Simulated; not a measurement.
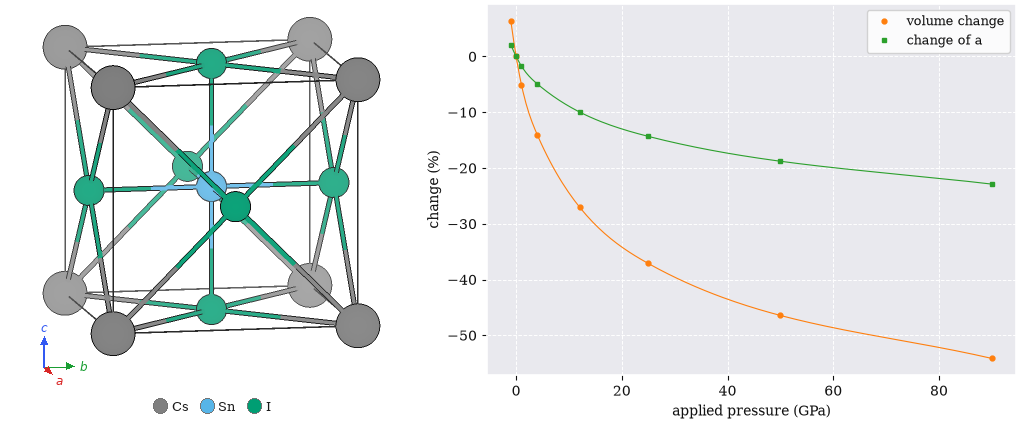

The picture above shows the volume change and change of a against applied pressure for CsSnI₃, space group Pm-3m (No. 221). The conventional cell is drawn beside the plot.

Starting cell:
```xyz
5
Lattice="6.1341 0.0000 0.0000 0.0000 6.1341 0.0000 0.0000 0.0000 6.1341" Properties=species:S:1:pos:R:3 pbc="T T T"
Cs    0.0000    0.0000    0.0000
Sn    3.0671    3.0671    3.0671
I     0.0000    3.0671    3.0671
I     3.0671    0.0000    3.0671
I     3.0671    3.0671    0.0000
```

Method: volume, enthalpy and cell of a crystal along a series of hydrostatic pressures at zero temperature, keeping its symmetry; changes are against the given cell; the k mesh follows the cell and the gap; plane waves with PAW datasets, Γ-centred k mesh. Level: PBEsol, no spin polarisation.

- wave cutoff: 420 eV
- occupations: Gaussian
- k mesh at zero pressure: 6×6×6
- smearing width at zero pressure: 0.01 eV

The change of b equals the change of a; the change of c equals the change of a.

Read off the course of the volume change.

It falls from 6.38 % at applied pressure −1 GPa to −54.15 % at 90 GPa.

Read off the course of the change of a.

It falls from 2.08 % at applied pressure −1 GPa to −22.89 % at 90 GPa.

Note: a crossing between the sampled k points may be missed; the gap is small or closes, and spin-orbit coupling could change it; far from the equilibrium volume; narrow smearing for a metal.

The computed values:

```
applied pressure (GPa)  volume change (%)  change of a (%)
                    -1               6.38             2.08
                     0               0.00             0.00
                     1              -5.06            -1.72
                     4             -14.04            -4.92
                    12             -27.01            -9.96
                    25             -37.12           -14.33
                    50             -46.44           -18.79
                    90             -54.15           -22.89
```

Time and hardware: 8 timed runs behind this (inputs of 5 atoms) took 31 s to 1.7 min of wall time each (median 74 s), on 1 to 2 threads of Arm Neoverse V1 or Intel Xeon. For example: PBEsol cell relaxation, 31 s on 2 threads. Launch command of the longest: `dft run input.yaml --threads 1 --pin off --max-ram 2560MiB --backend cpu --events-out ev --progress --plain --runs-dir out`. The hosts were shared with other jobs. The program was a development build.
